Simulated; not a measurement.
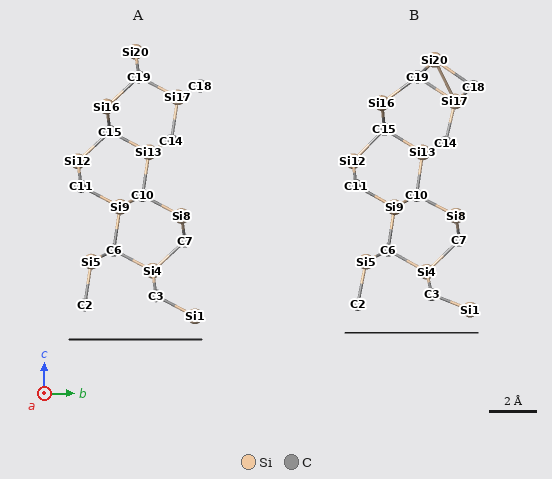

Two geometries of a slab of composition SiC (cut from the P6_3mc phase), drawn at one scale. One is the start of a relaxation, the other its converged end. The picture is a ball-and-stick view of the 2 × 1 repeat of the cell, outlined in the plane, without the vacuum (origin shifted), seen along the a axis.

All numbers below come from DFT r2SCAN, scalar-relativistic, plane waves, PAW. Settings: plane-wave cutoff 500 eV; k-point mesh 9 × 5 × 1; occupations gaussian; smearing width 0.05 eV; no spin polarisation; dipole correction; atoms relaxed in a fixed cell; force threshold 0.02 eV/Å; at most 60 steps.

Which geometry has the lower energy?

Structure B is the relaxed one. Case: (1 0 1) slab, atoms relaxed. The slab is the (1 0 1) face of SiC. The energy falls by 1.733 eV per cell of the calculation in 10 geometry steps. The largest force component goes from 2.9 to 0.0079 eV/Å. Si20 moves most relative to the layer's centre: 1.05 Å at 71° to the normal (−c side). Largest moves by element: Si 1.05 Å, C 0.13 Å. The cell stays as it was. Among the contacts that change: C18–Si20 3.151 → 2.032 Å, Si17–Si20 3.086 → 2.519 Å, Si1–C3 1.897 → 1.777 Å, Si1–C2 1.883 → 1.784 Å. New near contacts form, among them: C18–Si20 (3.15 → 2.03 Å). Bond angles that change, for instance: Si17–C19–Si20 109.5° → 83.3°, Si16–C19–Si20 109.5° → 123.7°, C18–Si16–C19 109.5° → 121.8°. Cost: 4.7 min on 2 threads of AMD EPYC 9R45 96-Core Processor (Zen 5), on a shared host, peak memory 1.8 GiB.
